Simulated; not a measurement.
Run report: SnO$_{2}$, single-point calculation (part 2 of 2)

SnO$_{2}$ (slab, 30 atoms in the cell); DFT PBEsol, scalar-relativistic, plane waves, PAW, no spin polarisation; cutoff 420 eV, 6×5×1 k-mesh, Gaussian smearing of 0.05 eV. The structure derives from an entry of the Crystallography Open Database.

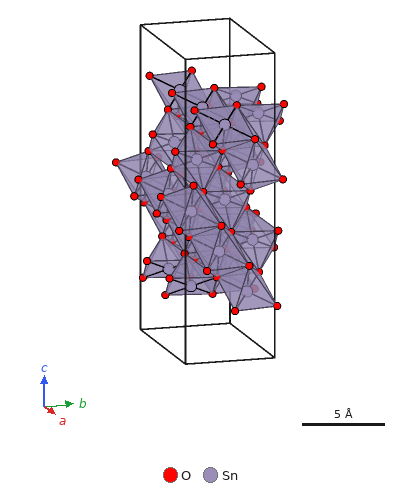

Figure 1. The structure (polyhedral view of the 2 × 1 repeat of the cell, with the vacuum cut short, seen slightly off an axis; polyhedra are completed across the faces of the cell).

Output, continued:
```
  k-point 0: bands = ["-20.2790", "-20.2199", "-20.2044", "-20.1548", "-20.0946", "-20.0941", "-20.0186", "-19.8533", "-19.6260", "-19.6157", "-19.5667", "-19.5445", "-19.5183", "-19.4656", "-19.4051", "-19.3905", "-19.3818", "-19.3641", "-19.3626", "-19.3600", "-19.3359", "-19.3342", "-19.2974", "-19.2950", "-19.2917", "-19.2897", "-19.2759", "-19.2669", "-19.2664", "-19.2365", "-19.2258", "-19.2123", "-19.1937", "-19.1824", "-19.1814", "-19.1732", "-19.1580", "-19.1550", "-19.1434", "-19.1295",
      "-19.1281", "-19.1242", "-19.1235", "-19.1144", "-19.1125", "-19.1096", "-19.1033", "-19.1018", "-19.0913", "-19.0874", "-18.0201", "-17.8087", "-17.4086", "-16.9247", "-16.5159", "-16.2186", "-16.1671", "-16.0837", "-15.9849", "-15.9654", "-15.6791", "-15.2111", "-14.9564", "-14.9283", "-14.7929", "-14.6952", "-14.6754", "-14.5835", "-13.7302", "-13.7289", "-7.4033", "-7.2152", "-6.8517", "-6.4448", "-6.2369", "-5.9577", "-5.2683", "-4.6576", "-4.6318", "-4.2796",
      "-4.2443", "-4.0757", "-3.7998", "-3.5960", "-3.4560", "-3.4098", "-3.3699", "-3.2976", "-3.2085", "-3.0870", "-3.0231", "-2.8533", "-2.7503", "-2.4790", "-2.4097", "-2.2820", "-2.2253", "-2.0126", "-1.5880", "-1.4410", "-1.3445", "-1.3328", "-1.1016", "-1.0602", "-1.0360", "-1.0217", "-0.9258", "-0.8718", "-0.4798", "-0.4330", "-0.4176", "-0.3581", "-0.3511", "-0.2526", "-0.2109", "-0.1932", "-0.1282", "-0.1170", "-0.0966", "-0.0293",
      "0.0937", "0.2158", "0.3200", "0.3236", "0.3838", "0.5656", "0.7493", "0.7560", "1.1183", "1.1512", "1.4517", "1.7029", "3.2359", "4.7863", "4.9868", "4.9987", "6.1116", "6.7180", "6.9326", "6.9367", "6.9761", "7.0329", "7.4511", "7.5057", "7.6287", "7.6451", "8.1981", "8.2865", "8.3079", "8.5108", "8.5675", "8.7442", "8.9814", "9.1443", "9.5046", "9.5738", "9.5939", "9.8287", "10.0144", "10.5353"]
  k-point 1: bands = ["-20.2379", "-20.1899", "-20.1645", "-20.1161", "-20.0777", "-20.0577", "-19.9690", "-19.8619", "-19.6986", "-19.6764", "-19.5672", "-19.5623", "-19.4973", "-19.4964", "-19.4297", "-19.4144", "-19.4085", "-19.3798", "-19.3791", "-19.3760", "-19.3655", "-19.3484", "-19.3153", "-19.3031", "-19.2910", "-19.2881", "-19.2811", "-19.2777", "-19.2750", "-19.2518", "-19.2225", "-19.2125", "-19.1903", "-19.1829", "-19.1796", "-19.1683", "-19.1588", "-19.1576", "-19.1388", "-19.1333",
      "-19.1290", "-19.1285", "-19.1221", "-19.1177", "-19.1155", "-19.1129", "-19.1065", "-19.1044", "-19.0931", "-19.0900", "-17.9322", "-17.7052", "-17.2829", "-16.7748", "-16.7669", "-16.5968", "-16.3550", "-15.9382", "-15.9315", "-15.5636", "-15.5427", "-15.1401", "-14.8715", "-14.8604", "-14.8091", "-14.8082", "-14.7636", "-14.6678", "-13.8687", "-13.8670", "-7.3793", "-7.1314", "-6.7036", "-6.2205", "-6.2026", "-5.8801", "-5.5898", "-4.7403", "-4.5524", "-4.3953",
      "-3.9928", "-3.9611", "-3.8993", "-3.5807", "-3.3562", "-3.3040", "-3.2978", "-3.1623", "-3.0794", "-2.9935", "-2.9806", "-2.8677", "-2.6938", "-2.5089", "-2.4299", "-2.1588", "-2.0651", "-2.0438", "-1.7470", "-1.5643", "-1.4807", "-1.3486", "-1.2397", "-1.1849", "-1.0199", "-1.0017", "-0.9483", "-0.8257", "-0.7789", "-0.7383", "-0.6521", "-0.5109", "-0.4865", "-0.4036", "-0.3428", "-0.3329", "-0.2519", "-0.1672", "-0.1298", "-0.0708",
      "0.0990", "0.1803", "0.3641", "0.3694", "0.3853", "0.4935", "0.7301", "0.7337", "1.0694", "1.0825", "1.9364", "2.1126", "3.5690", "4.6594", "4.6657", "5.0095", "6.2401", "6.2652", "6.4873", "7.0372", "7.1398", "7.2966", "7.5325", "7.6825", "7.7941", "7.8248", "8.3193", "8.5301", "8.5626", "8.5907", "8.8321", "8.9136", "9.1284", "9.4007", "9.5528", "9.5858", "9.8570", "9.9660", "10.3677", "10.4711"]
  k-point 2: bands = ["-20.1331", "-20.1153", "-20.0736", "-20.0614", "-20.0503", "-19.9566", "-19.9388", "-19.8284", "-19.8055", "-19.7423", "-19.6474", "-19.6244", "-19.6156", "-19.5762", "-19.5138", "-19.4977", "-19.4111", "-19.4104", "-19.3824", "-19.3760", "-19.3560", "-19.3392", "-19.3290", "-19.3128", "-19.2876", "-19.2863", "-19.2855", "-19.2848", "-19.2724", "-19.2668", "-19.2165", "-19.2132", "-19.1826", "-19.1800", "-19.1742", "-19.1666", "-19.1563", "-19.1526", "-19.1419", "-19.1416",
      "-19.1297", "-19.1246", "-19.1236", "-19.1216", "-19.1211", "-19.1178", "-19.1139", "-19.1118", "-19.0957", "-19.0947", "-17.6722", "-17.4317", "-17.2592", "-17.0458", "-16.9852", "-16.6437", "-16.4043", "-16.0558", "-15.5547", "-15.2892", "-15.2008", "-15.1218", "-15.0233", "-14.9251", "-14.9145", "-14.8806", "-14.6042", "-14.5831", "-14.2139", "-14.2066", "-7.1732", "-6.8053", "-6.7333", "-6.2441", "-6.2364", "-5.5791", "-5.5412", "-5.0478", "-4.7553", "-4.1909",
      "-4.0465", "-3.7924", "-3.6716", "-3.5509", "-3.4306", "-3.3080", "-3.2149", "-2.9651", "-2.9291", "-2.8026", "-2.7276", "-2.4696", "-2.3548", "-2.3238", "-2.2330", "-2.1677", "-2.0639", "-2.0414", "-1.8146", "-1.7501", "-1.7118", "-1.5612", "-1.5008", "-1.4515", "-1.3636", "-1.3143", "-1.1678", "-1.0752", "-1.0696", "-1.0198", "-0.9209", "-0.7153", "-0.6972", "-0.6133", "-0.4411", "-0.3981", "-0.3222", "-0.3103", "-0.1148", "-0.0799",
      "0.0010", "0.1355", "0.4390", "0.4527", "0.4644", "0.4660", "0.7177", "0.7219", "0.8678", "0.8746", "2.9282", "2.9735", "3.8924", "3.8958", "4.3423", "5.2969", "5.5021", "6.0269", "6.5896", "6.8868", "7.5408", "7.6480", "7.7636", "7.9324", "8.0443", "8.3213", "8.3523", "8.5548", "8.8598", "9.0255", "9.0905", "9.2365", "9.3534", "9.5380", "9.7312", "9.7399", "9.8077", "10.1410", "10.1429", "10.5282"]
  k-point 11: bands = ["-20.2047", "-20.2047", "-20.0914", "-20.0914", "-20.0258", "-20.0258", "-19.9400", "-19.9400", "-19.9040", "-19.9040", "-19.5860", "-19.5860", "-19.5095", "-19.5095", "-19.4563", "-19.4563", "-19.3867", "-19.3867", "-19.3790", "-19.3790", "-19.3455", "-19.3455", "-19.3393", "-19.3392", "-19.2855", "-19.2855", "-19.2833", "-19.2833", "-19.2634", "-19.2634", "-19.2150", "-19.2150", "-19.1867", "-19.1867", "-19.1629", "-19.1629", "-19.1476", "-19.1476", "-19.1385", "-19.1385",
      "-19.1262", "-19.1262", "-19.1194", "-19.1194", "-19.1155", "-19.1155", "-19.1104", "-19.1104", "-19.0905", "-19.0905", "-16.8650", "-16.8650", "-16.7184", "-16.7184", "-16.5886", "-16.5886", "-16.4487", "-16.4487", "-16.0931", "-16.0931", "-15.6633", "-15.6633", "-15.2043", "-15.2043", "-14.8248", "-14.8248", "-14.5112", "-14.5110", "-14.2925", "-14.2923", "-6.4374", "-6.4374", "-6.0723", "-6.0723", "-5.7652", "-5.7652", "-5.3540", "-5.3540", "-5.0300", "-5.0300",
      "-4.4996", "-4.4996", "-3.9303", "-3.9303", "-3.3636", "-3.3636", "-3.2995", "-3.2995", "-3.0562", "-3.0562", "-2.8969", "-2.8969", "-2.7566", "-2.7566", "-2.4441", "-2.4441", "-2.0209", "-2.0209", "-1.8827", "-1.8827", "-1.4220", "-1.4220", "-1.2963", "-1.2963", "-0.8790", "-0.8790", "-0.7837", "-0.7836", "-0.6454", "-0.6454", "-0.4721", "-0.4721", "-0.4261", "-0.4261", "-0.3127", "-0.3126", "-0.1854", "-0.1854", "-0.1426", "-0.1425",
      "-0.0999", "-0.0999", "0.4378", "0.4379", "0.5398", "0.5399", "0.7549", "0.7551", "0.8006", "0.8008", "3.8067", "3.8069", "4.1287", "4.1289", "5.3786", "5.3786", "5.7610", "5.7610", "6.3363", "6.3363", "7.5772", "7.5773", "7.8267", "7.8268", "8.3736", "8.3736", "8.6906", "8.6906", "8.8416", "8.8416", "9.2942", "9.2942", "9.4877", "9.4878", "10.0508", "10.0508", "10.3085", "10.3085", "10.4885", "10.4885"]
```

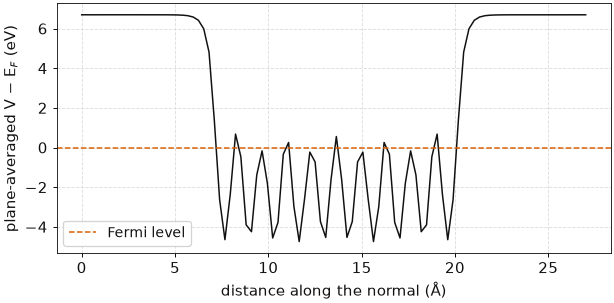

Figure 2. Plane average of the electrostatic potential energy of an electron across the cell, from the Fermi level. The vacuum level lies 6.70 eV above the Fermi level.

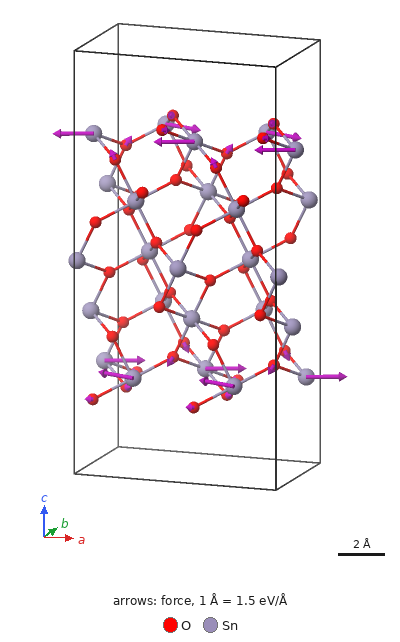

Figure 3. Forces on the atoms as pink arrows (ball-and-stick view of the 2 × 1 repeat of the cell, with the vacuum cut short, seen slightly off an axis); the smallest are left out. The largest act on Sn3, Sn4, Sn27, Sn28 (2.77 eV/Å). Atoms are counted from 1 in the order of the input and aren't labelled in the picture. The geometry is not a stationary point of this energy.

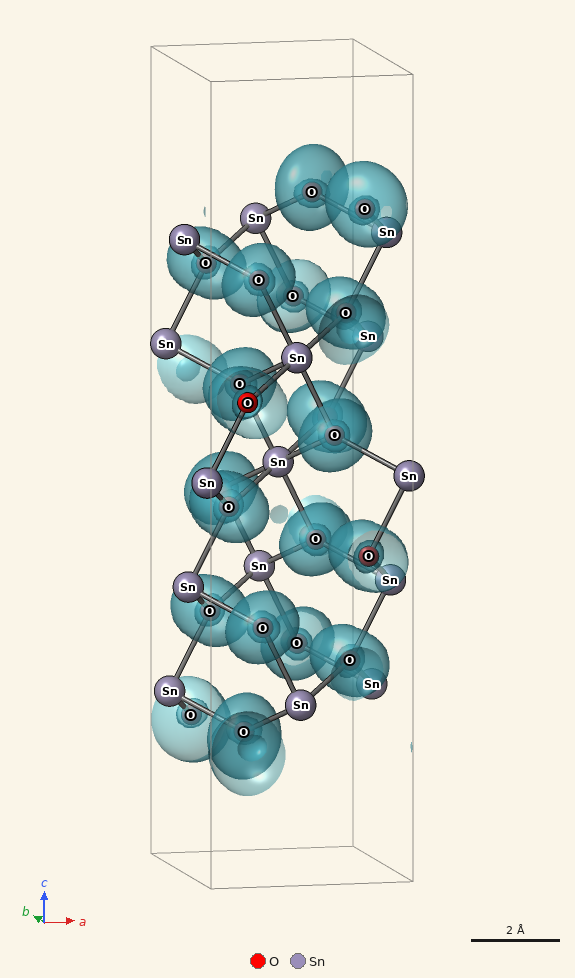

Figure 4. Isosurface of the ELF at 0.7 (cyan), seen slightly off an axis. Only the valence region is drawn (cores and ρ < 0.01 e/Å³ removed). Sticks mark near contacts. Counts are for one cell; the picture repeats the cell along the surface. Profiles from the grid: Sn–O (2.07 Å): the ELF is about 0.25 at the midpoint. In a PAW calculation such maps are meaningful between the atoms, not at the nuclei.

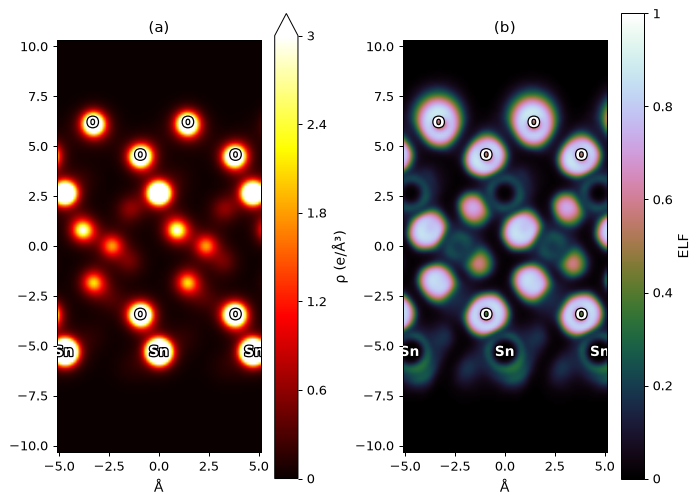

Figure 5. (a) valence pseudo-density; (b) ELF on the (010) plane of the calculation cell, a cut from vacuum to vacuum. The plane passes through Sn and O nuclei. Sn–O (2.07 Å): ρ at the midpoint is about 0.65 e/Å³; the ELF is about 0.25 at the midpoint. The density dies away to nearly zero in the vacuum.

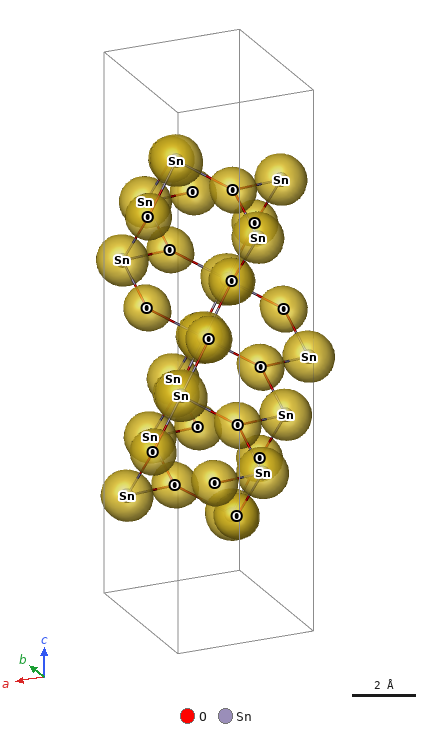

Figure 6. Isosurface of the valence electron density at 1 e/Å³ (yellow), seen at an oblique angle. Sticks mark near contacts. At this value the density breaks into separate islands; it holds about 70 % of the electrons treated as valence (semicore included). It is pinched off along the Sn–O (2.07 Å) contacts. On the grid the lowest density along these lines, outside the cores, is 0.66 e/Å³ (Sn–O, 2.07 Å).

Summary:

- outcome: converged
- electrons treated: 260
- free energy: −70708.6839 eV
- vacuum level above the Fermi level, top face: 6.70 eV
- vacuum level above the Fermi level, bottom face: 6.70 eV
- Fermi energy: 1.302 eV
- gap on the k-point mesh: 0.30 eV
- vacuum level above the Fermi level (upper face): 6.70 eV
- largest force (length of the vector): 2.775 eV/Å
- hardware: 4 threads of Intel Xeon @ 2.50GHz (Skylake/Cascade Lake), 64 GiB of memory available, shared host
- wall time: 57 s (CPU time 3.6 min)
- peak memory: 2.9 GiB

Notes:

Warnings of the run: the exchange-correlation potential is rough where the density is thin.
